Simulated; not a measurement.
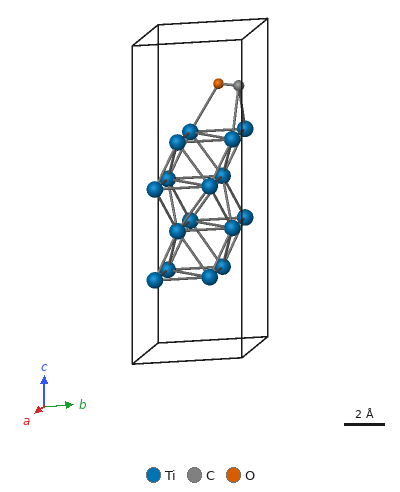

Figure 1. The structure as given in the input (ball-and-stick view of the cell of the calculation, with the vacuum cut short, seen slightly off an axis). An atom can appear more than once, as a periodic image.

## Geometry relaxation of Ti₁₆CO (part 1 of 3)

The run: geometry relaxation of Ti₁₆CO (slab, 18 atoms in the cell). Method and program: DFT PBE+D3(BJ), scalar-relativistic, plane waves, PAW, no spin polarisation.

The structure derives from an entry of the Crystallography Open Database. The input holds or restrains some coordinates. Forces given for the steps count only the free coordinates. It belongs to a series of runs on one base structure; here: 1 CO a cell, flat, over a bridge Ti-Ti site.

### What the program printed
```
Engine: dft, x86_64-unknown-linux-gnu
Pseudopotentials: kind: paw
Pseudopotential: Ti, paw, valence charge 12, recommended cutoff 420 eV (normal), Ti.paw
Pseudopotential: C, paw, valence charge 4, recommended cutoff 420 eV (normal), C.paw
Pseudopotential: O, paw, valence charge 6, recommended cutoff 420 eV (normal), O.paw
Functional definition: PBE
  parameter kappa = 0.804
  parameter beta = 0.06672455060314922
  exchange = pbe_x(kappa = kappa, mu = beta*pi^2/3)
  correlation = pbe_c(beta = beta)
Crystal: 18 atoms, lattice volume = 717.536 Å³
Basis set: ecut = 420 eV, 14027 PW (Γ), exchange–correlation on 80×80×360 points (8 copies of the dense FFT grid, shifted against one another)
Bands: 122, of which v1, the nominal top of the filled ones, is band 101 counted from 1 (100 counted from 0)
Symmetry: 1 space group operations
Space group: P1 (ITA 1), of the structure as read, at distance tolerance 9.0e-5 Å
k-points: 10 of 16 (time reversal used)
Non-local potential: Ti, projectors of the file, l = 0: 3, l = 1: 2, l = 2: 3, l = 3: 1
Non-local potential: C, projectors of the file, l = 0: 2, l = 1: 2, l = 2: 1
Non-local potential: O, projectors of the file, l = 0: 2, l = 1: 2, l = 2: 1
PAW form: soft (Blöchl's): semilocal exchange-correlation on the pseudo side does not see the compensation charge
PAW one-centre angular grid: Ti, 590 points (default); XC on 64 Gauss nodes
PAW one-centre angular grid: C, 110 points (default); XC on 64 Gauss nodes
PAW one-centre angular grid: O, 110 points (default); XC on 64 Gauss nodes
Initial density: superposition of atomic densities (neutral atoms: chi_scale 0, normalization atom), corrected by the library's trained network
Initial wavefunctions: pseudopotential atomic-orbital guess
Functional: x = pbe(κ = 0.804, μ = 0.2195149727645171), c = pbe(β = 0.06672455060314922)
SCF iter   1: F=—  HF=-40811.692328 eV  |F-HF|=—  |Δ(HF+E_count)|=         —  Δρ=7.47e-3  dr2=1.91e0  ethr=1.77e-3  p=-0.015 e·Å  D=-3.78e-3 V/Å  ΔV_dip=0.09 eV  dr2_dipole=1.96e-1  V_vac-E_F(+/−)=4.30/4.21 eV  ⟨swp⟩=9.2  Hψ=5865  notcnv=0
efield: sawtooth ramp at fractional position 0.9891 (placed from the atoms, in the widest stretch of the axis that holds none; the zero of the levels goes with the place), width 0.0400; the density the first Hamiltonian is built on has a dipole p = -0.015 e·Å; the dipole correction subtracts the counter field D = -3.78e-3 V/Å, which shifts the + side's vacuum level by +0.09 eV against the − side's; the planar-averaged density in the ramp window peaks in size at 1.0e-4 e/Å³
preconditioner: auto → LDOS  [metal: Δε(μ)=0.014 eV  Ē_g=2.876 eV  σ=0.100 eV  W_gap=0.08  n_scr=124 (ndim 8)  ℏωp=11.8 eV  f_vac=0.527  D(μ)=27.43/eV (n_scr^D=242)  β→1.0]
SCF iter   2: F=—  HF=-40811.627971 eV  |F-HF|=—  |Δ(HF+E_count)|=   6.44e-2  Δρ=4.26e-3  dr2=6.87e-1  ethr=9.47e-4  p=0.022 e·Å  D=5.47e-3 V/Å  ΔV_dip=-0.14 eV  dr2_dipole=3.39e-2  V_vac-E_F(+/−)=4.37/4.50 eV  ⟨swp⟩=2.2  Hψ=1583  notcnv=0  defer=31
SCF iter   3: F=—  HF=-40811.615145 eV  |F-HF|=—  |Δ(HF+E_count)|=   1.28e-2  Δρ=1.21e-3  dr2=3.37e-2  ethr=3.40e-4  p=0.032 e·Å  D=7.99e-3 V/Å  ΔV_dip=-0.20 eV  dr2_dipole=1.07e-4  V_vac-E_F(+/−)=4.30/4.50 eV  ⟨swp⟩=2.0  Hψ=1404  notcnv=0  defer=31
SCF iter   4: F=—  HF=-40811.615937 eV  |F-HF|=—  |Δ(HF+E_count)|=   7.92e-4  Δρ=5.44e-4  dr2=7.53e-3  ethr=1.67e-5  p=0.048 e·Å  D=1.22e-2 V/Å  ΔV_dip=-0.30 eV  dr2_dipole=8.03e-4  V_vac-E_F(+/−)=4.24/4.54 eV  ⟨swp⟩=2.9  Hψ=1620  notcnv=0  defer=29
SCF iter   5: F=—  HF=-40811.616179 eV  |F-HF|=—  |Δ(HF+E_count)|=   2.42e-4  Δρ=2.39e-4  dr2=1.08e-3  ethr=3.73e-6  p=0.054 e·Å  D=1.37e-2 V/Å  ΔV_dip=-0.34 eV  dr2_dipole=7.68e-5  V_vac-E_F(+/−)=4.21/4.55 eV  ⟨swp⟩=2.1  Hψ=1563  notcnv=0  defer=29
SCF iter   6: F=—  HF=-40811.616196 eV  |F-HF|=—  |Δ(HF+E_count)|=   1.76e-5  Δρ=9.53e-5  dr2=2.52e-4  ethr=5.35e-7  p=0.056 e·Å  D=1.40e-2 V/Å  ΔV_dip=-0.35 eV  dr2_dipole=5.28e-5  V_vac-E_F(+/−)=4.20/4.55 eV  ⟨swp⟩=2.2  Hψ=1572  notcnv=0  defer=29
SCF iter   7: F=-40811.616217 eV  HF=-40811.616209 eV  |F-HF|=8.09e-6  |Δ(HF+E_count)|=   1.30e-5  Δρ=2.66e-5  dr2=6.13e-6  ethr=1.98e-8  p=0.056 e·Å  D=1.42e-2 V/Å  ΔV_dip=-0.35 eV  dr2_dipole=2.42e-7  V_vac-E_F(+/−)=4.20/4.55 eV  ⟨swp⟩=26.3  Hψ=12584  notcnv=0
SCF 1 converged in 7 iterations: F = -40811.616217 eV  dr2 = 6.13e-6
  greatest PAW one-centre occupation: 0.999 electrons in one spin orbital (limit 2), on the Ti atom at site 6 (counted from 0), in its partial waves of l = 0
relax step   1: F+E_penalty+E_count = -40811.61621739 eV  Δ(F+E_penalty+E_count) = +0.000e0 eV  max|allowed force component| = 1.710e0 eV/Å  Δτ_max = 0.0000 Å  (7 SCF iters, dr2 threshold 4.00e-5 eV, accepted)
Initial density: handed on by an earlier stage of this run
Initial wavefunctions: those handed on with the density
iter 1 solved again at ethr=1.14e-3 eV; its pass at ethr=3.10e-3 eV (dr2=2.31e0 eV) is discarded
SCF iter   1: F=—  HF=-40811.936911 eV  |F-HF|=—  |Δ(HF+E_count)|=         —  Δρ=1.05e-2  dr2=2.42e0  ethr=1.14e-3  p=0.056 e·Å  D=1.42e-2 V/Å  ΔV_dip=-0.35 eV  dr2_dipole=6.82e-1  V_vac-E_F(+/−)=4.21/4.56 eV  ⟨swp⟩=1.0  Hψ=4220  notcnv=0  defer=19
efield: sawtooth ramp at fractional position 0.9891 (handed on by an earlier solve), width 0.0400; the density the first Hamiltonian is built on has a dipole p = 0.056 e·Å; the dipole correction subtracts the counter field D = 1.42e-2 V/Å, which shifts the + side's vacuum level by -0.35 eV against the − side's; the planar-averaged density in the ramp window peaks in size at 5.2e-6 e/Å³
preconditioner: auto → LDOS  [metal: Δε(μ)=0.001 eV  Ē_g=2.875 eV  σ=0.100 eV  W_gap=0.00  n_scr=124 (ndim 8)  ℏωp=11.8 eV  f_vac=0.528  D(μ)=28.05/eV (n_scr^D=254)  β→1.0]
SCF iter   2: F=—  HF=-40811.847867 eV  |F-HF|=—  |Δ(HF+E_count)|=   8.90e-2  Δρ=4.92e-3  dr2=4.08e-1  ethr=1.14e-3  p=0.023 e·Å  D=5.73e-3 V/Å  ΔV_dip=-0.14 eV  dr2_dipole=5.49e-2  V_vac-E_F(+/−)=4.40/4.54 eV  ⟨swp⟩=2.8  Hψ=1720  notcnv=0  defer=19
SCF iter   3: F=—  HF=-40811.811412 eV  |F-HF|=—  |Δ(HF+E_count)|=   3.65e-2  Δρ=1.19e-3  dr2=2.49e-2  ethr=2.02e-4  p=0.024 e·Å  D=6.01e-3 V/Å  ΔV_dip=-0.15 eV  dr2_dipole=6.04e-5  V_vac-E_F(+/−)=4.40/4.55 eV  ⟨swp⟩=2.0  Hψ=1941  notcnv=0  defer=27
SCF iter   4: F=—  HF=-40811.808483 eV  |F-HF|=—  |Δ(HF+E_count)|=   2.93e-3  Δρ=3.91e-4  dr2=2.43e-3  ethr=1.23e-5  p=0.022 e·Å  D=5.63e-3 V/Å  ΔV_dip=-0.14 eV  dr2_dipole=1.85e-4  V_vac-E_F(+/−)=4.41/4.55 eV  ⟨swp⟩=3.0  Hψ=1813  notcnv=0  defer=27
SCF iter   5: F=—  HF=-40811.808627 eV  |F-HF|=—  |Δ(HF+E_count)|=   1.44e-4  Δρ=1.36e-4  dr2=3.47e-4  ethr=1.20e-6  p=0.021 e·Å  D=5.39e-3 V/Å  ΔV_dip=-0.13 eV  dr2_dipole=5.43e-5  V_vac-E_F(+/−)=4.42/4.55 eV  ⟨swp⟩=2.0  Hψ=1573  notcnv=0  defer=27
SCF iter   6: F=-40811.808613 eV  HF=-40811.808655 eV  |F-HF|=4.14e-5  |Δ(HF+E_count)|=   2.73e-5  Δρ=6.05e-5  dr2=5.90e-5  ethr=4.95e-8  p=0.021 e·Å  D=5.38e-3 V/Å  ΔV_dip=-0.13 eV  dr2_dipole=5.75e-6  V_vac-E_F(+/−)=4.42/4.55 eV  ⟨swp⟩=24.0  Hψ=12920  notcnv=0
SCF 2 converged in 6 iterations: F = -40811.808613 eV  dr2 = 5.90e-5
  Residual-converged pass: ⟨swp⟩=1.0  Hψ=1260  notcnv=0  max |occ|·‖R‖ = 7.0e-9 eV (tolerance 1.0e-8 eV)  dr2=5.90e-5  dr2_onsite=1.87e-6  max |Δocc| = 3.3e-11
relax step   2: F+E_penalty+E_count = -40811.80861313 eV  Δ(F+E_penalty+E_count) = -1.924e-1 eV  max|allowed force component| = 1.076e0 eV/Å  Δτ_max = 0.1949 Å  (6 SCF iters, dr2 threshold 1.00e-4 eV, accepted)
[... from here on the SCF iterations and repeated set-up lines of each step are left out, up to the last step ...]
SCF 3 converged in 7 iterations: F = -40812.056233 eV  dr2 = 1.59e-5
relax step   3: F+E_penalty+E_count = -40812.05623300 eV  Δ(F+E_penalty+E_count) = -2.476e-1 eV  max|allowed force component| = 2.405e0 eV/Å  Δτ_max = 0.1903 Å  (7 SCF iters, dr2 threshold 7.24e-5 eV, accepted)
SCF 4 converged in 6 iterations: F = -40812.545443 eV  dr2 = 9.76e-5
relax step   4: F+E_penalty+E_count = -40812.54544256 eV  Δ(F+E_penalty+E_count) = -4.892e-1 eV  max|allowed force component| = 2.507e0 eV/Å  Δτ_max = 0.1936 Å  (6 SCF iters, dr2 threshold 1.00e-4 eV, accepted)
SCF 5 converged in 7 iterations: F = -40813.090208 eV  dr2 = 2.18e-5
relax step   5: F+E_penalty+E_count = -40813.09020833 eV  Δ(F+E_penalty+E_count) = -5.448e-1 eV  max|allowed force component| = 2.180e0 eV/Å  Δτ_max = 0.1950 Å  (7 SCF iters, dr2 threshold 1.00e-4 eV, accepted)
SCF 6 converged in 6 iterations: F = -40813.502148 eV  dr2 = 5.40e-5
relax step   6: F+E_penalty+E_count = -40813.50214770 eV  Δ(F+E_penalty+E_count) = -4.119e-1 eV  max|allowed force component| = 1.271e0 eV/Å  Δτ_max = 0.1948 Å  (6 SCF iters, dr2 threshold 1.00e-4 eV, accepted)
SCF 7 converged in 5 iterations: F = -40813.824718 eV  dr2 = 7.02e-5
relax step   7: F+E_penalty+E_count = -40813.82471776 eV  Δ(F+E_penalty+E_count) = -3.226e-1 eV  max|allowed force component| = 9.883e-1 eV/Å  Δτ_max = 0.1947 Å  (5 SCF iters, dr2 threshold 1.00e-4 eV, accepted)
SCF 8 converged in 5 iterations: F = -40814.049707 eV  dr2 = 5.21e-5
relax step   8: F+E_penalty+E_count = -40814.04970656 eV  Δ(F+E_penalty+E_count) = -2.250e-1 eV  max|allowed force component| = 7.489e-1 eV/Å  Δτ_max = 0.1951 Å  (5 SCF iters, dr2 threshold 1.00e-4 eV, accepted)
SCF 9 converged in 5 iterations: F = -40814.231800 eV  dr2 = 3.15e-5
relax step   9: F+E_penalty+E_count = -40814.23179993 eV  Δ(F+E_penalty+E_count) = -1.821e-1 eV  max|allowed force component| = 6.122e-1 eV/Å  Δτ_max = 0.1950 Å  (5 SCF iters, dr2 threshold 1.00e-4 eV, accepted)
SCF 10 converged in 5 iterations: F = -40814.398045 eV  dr2 = 3.56e-5
relax step  10: F+E_penalty+E_count = -40814.39804518 eV  Δ(F+E_penalty+E_count) = -1.662e-1 eV  max|allowed force component| = 4.972e-1 eV/Å  Δτ_max = 0.1954 Å  (5 SCF iters, dr2 threshold 1.00e-4 eV, accepted)
SCF 11 converged in 6 iterations: F = -40814.536881 eV  dr2 = 2.82e-5
relax step  11: F+E_penalty+E_count = -40814.53688104 eV  Δ(F+E_penalty+E_count) = -1.388e-1 eV  max|allowed force component| = 4.070e-1 eV/Å  Δτ_max = 0.1954 Å  (6 SCF iters, dr2 threshold 1.00e-4 eV, accepted)
SCF 12 converged in 5 iterations: F = -40814.685206 eV  dr2 = 8.49e-5
relax step  12: F+E_penalty+E_count = -40814.68520622 eV  Δ(F+E_penalty+E_count) = -1.483e-1 eV  max|allowed force component| = 5.422e-1 eV/Å  Δτ_max = 0.1956 Å  (5 SCF iters, dr2 threshold 1.00e-4 eV, accepted)
SCF 13 converged in 6 iterations: F = -40814.761681 eV  dr2 = 6.42e-5
relax step  13: F+E_penalty+E_count = -40814.76168073 eV  Δ(F+E_penalty+E_count) = -7.647e-2 eV  max|allowed force component| = 4.499e-1 eV/Å  Δτ_max = 0.1926 Å  (6 SCF iters, dr2 threshold 1.00e-4 eV, accepted)
SCF 14 converged in 6 iterations: F = -40814.787359 eV  dr2 = 2.65e-5
relax step  14: F+E_penalty+E_count = -40814.78735943 eV  Δ(F+E_penalty+E_count) = -2.568e-2 eV  max|allowed force component| = 2.827e-1 eV/Å  Δτ_max = 0.1997 Å  (6 SCF iters, dr2 threshold 1.00e-4 eV, accepted)
SCF 15 converged in 5 iterations: F = -40814.800249 eV  dr2 = 2.01e-5
relax step  15: F+E_penalty+E_count = -40814.80024899 eV  Δ(F+E_penalty+E_count) = -1.289e-2 eV  max|allowed force component| = 5.681e-2 eV/Å  Δτ_max = 0.0491 Å  (5 SCF iters, dr2 threshold 3.15e-5 eV, accepted)
SCF iter   1: F=—  HF=-40814.801495 eV  |F-HF|=—  |Δ(HF+E_count)|=         —  Δρ=7.12e-4  dr2=1.95e-2  ethr=1.32e-4  p=-0.009 e·Å  D=-2.39e-3 V/Å  ΔV_dip=0.06 eV  dr2_dipole=6.61e-4  V_vac-E_F(+/−)=4.59/4.53 eV  ⟨swp⟩=2.0  Hψ=1869  notcnv=0  defer=33
efield: sawtooth ramp at fractional position 0.9891 (handed on by an earlier solve), width 0.0400; the density the first Hamiltonian is built on has a dipole p = -0.009 e·Å; the dipole correction subtracts the counter field D = -2.39e-3 V/Å, which shifts the + side's vacuum level by +0.06 eV against the − side's; the planar-averaged density in the ramp window peaks in size at 4.4e-6 e/Å³
preconditioner: auto → LDOS  [metal: Δε(μ)=0.015 eV  Ē_g=2.939 eV  σ=0.100 eV  W_gap=0.09  n_scr=124 (ndim 8)  ℏωp=11.8 eV  f_vac=0.547  D(μ)=24.04/eV (n_scr^D=174)  β→1.0]
SCF iter   2: F=—  HF=-40814.800998 eV  |F-HF|=—  |Δ(HF+E_count)|=   4.97e-4  Δρ=3.43e-4  dr2=2.50e-3  ethr=9.64e-6  p=-0.011 e·Å  D=-2.81e-3 V/Å  ΔV_dip=0.07 eV  dr2_dipole=1.64e-5  V_vac-E_F(+/−)=4.60/4.53 eV  ⟨swp⟩=2.0  Hψ=1614  notcnv=0  defer=34
SCF iter   3: F=—  HF=-40814.800881 eV  |F-HF|=—  |Δ(HF+E_count)|=   1.18e-4  Δρ=1.38e-4  dr2=4.65e-4  ethr=1.24e-6  p=-0.010 e·Å  D=-2.48e-3 V/Å  ΔV_dip=0.06 eV  dr2_dipole=9.48e-6  V_vac-E_F(+/−)=4.60/4.53 eV  ⟨swp⟩=2.3  Hψ=1608  notcnv=0  defer=34
SCF iter   4: F=—  HF=-40814.800859 eV  |F-HF|=—  |Δ(HF+E_count)|=   2.20e-5  Δρ=2.96e-5  dr2=1.05e-5  ethr=2.30e-7  p=-0.010 e·Å  D=-2.50e-3 V/Å  ΔV_dip=0.06 eV  dr2_dipole=1.57e-7  V_vac-E_F(+/−)=4.60/4.53 eV  ⟨swp⟩=2.4  Hψ=1488  notcnv=0  defer=34
SCF iter   5: F=—  HF=-40814.800959 eV  |F-HF|=—  |Δ(HF+E_count)|=   1.01e-4  Δρ=9.68e-6  dr2=1.46e-6  ethr=5.19e-9  p=-0.010 e·Å  D=-2.50e-3 V/Å  ΔV_dip=0.06 eV  dr2_dipole=1.27e-8  V_vac-E_F(+/−)=4.60/4.53 eV  ⟨swp⟩=3.3  Hψ=2051  notcnv=0  defer=34
SCF iter   6: F=—  HF=-40814.800960 eV  |F-HF|=—  |Δ(HF+E_count)|=   6.69e-7  Δρ=2.82e-6  dr2=1.41e-7  ethr=7.23e-10  p=-0.010 e·Å  D=-2.49e-3 V/Å  ΔV_dip=0.06 eV  dr2_dipole=3.51e-9  V_vac-E_F(+/−)=4.60/4.53 eV  ⟨swp⟩=2.0  Hψ=1463  notcnv=0  defer=34
SCF iter   7: F=-40814.800960 eV  HF=-40814.800960 eV  |F-HF|=2.60e-8  |Δ(HF+E_count)|=   1.44e-7  Δρ=9.43e-7  dr2=1.02e-8  ethr=4.95e-11  p=-0.010 e·Å  D=-2.48e-3 V/Å  ΔV_dip=0.06 eV  dr2_dipole=1.32e-9  V_vac-E_F(+/−)=4.60/4.53 eV  ⟨swp⟩=17.7  Hψ=9261  notcnv=0
SCF 16 converged in 7 iterations: F = -40814.800960 eV  dr2 = 1.02e-8
relax step  16: F+E_penalty+E_count = -40814.80096031 eV  Δ(F+E_penalty+E_count) = -7.113e-4 eV  max|allowed force component| = 1.603e-2 eV/Å  Δτ_max = 0.0119 Å  (7 SCF iters, accepted)
```

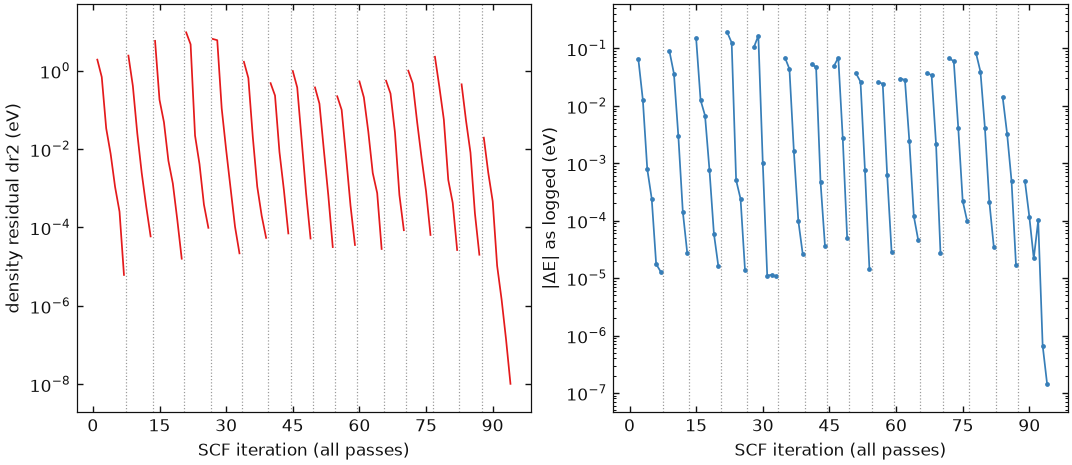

Figure 2. Convergence of the self-consistent field: density residual dr2 and size of the energy change against the SCF iteration. The dotted lines part the SCF passes of the relaxation: geometry steps, rejected trials and re-solves on a re-selected basis. The 16 passes take 5 to 7 iterations each, 94 in all.

Cost: the PBE+D3(BJ) relaxation behind this (18 atoms in its input) took 3 min of wall time on 4 threads of AMD EPYC 9R45 (Zen 5), with a peak memory of 2.3 GiB. Command: `dft run input.yaml --threads 4 --pin off --max-ram 10240MiB --backend cpu --events-out ev --progress --plain --runs-dir out`. The host was shared, so the time is rough. The program was a development build.
